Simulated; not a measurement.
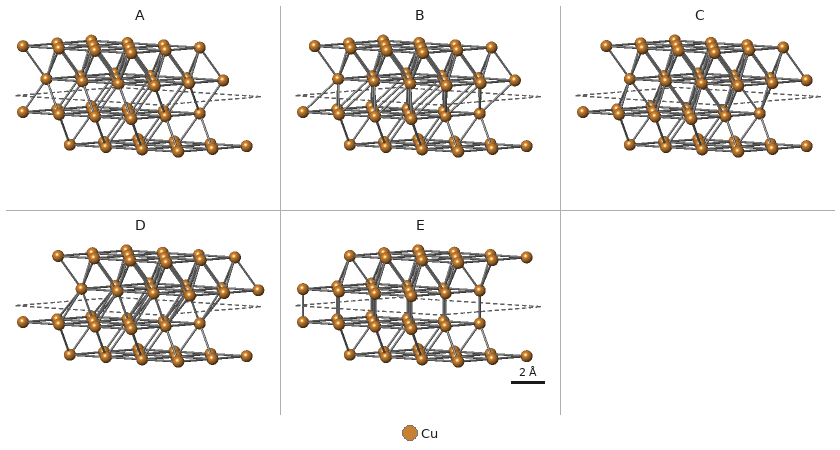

Frames of a one-coordinate scan of crystalline Cu (P6_3/mmc). A ball-and-stick model of the layers on both sides of the dashed plane, seen from the side, nearly along that plane.

Theory: DFT PBEsol, scalar-relativistic, plane waves, PAW. Settings: plane-wave cutoff 420 eV; k-point mesh 21 × 21 × 3; occupations gaussian; smearing width 0.15 eV; no spin polarisation. Energies (free energies at the smearing named) are counted from the relaxed crystal.

### Which coordinate changes from frame to frame?

The crystal above a cut along the (0 0 1) plane of the conventional cell (between a plane of Cu below and one of Cu above, 2.06 Å apart) is slid rigidly by fractions of an in-plane lattice vector 4.36 Å long (a generalised stacking fault). In the frames the slip is 0.00 (A), 0.167 (B), 0.333 (C), 0.50 (D), 0.667 (E). One cut stands in each cell, which starts 16.5 Å high; nothing is relaxed, and the dashed outline marks the cut. Their energies are 0 mJ/m², 192 mJ/m², 0 mJ/m², 837 mJ/m², 2024 mJ/m².

Timing: 5 of the runs behind this (PBEsol single point; inputs of 8 atoms) needed 16 s to 2.2 min of wall time each (median 2.2 min), on 2 threads of Arm Neoverse V2. The hosts were shared, and the program was a development build.
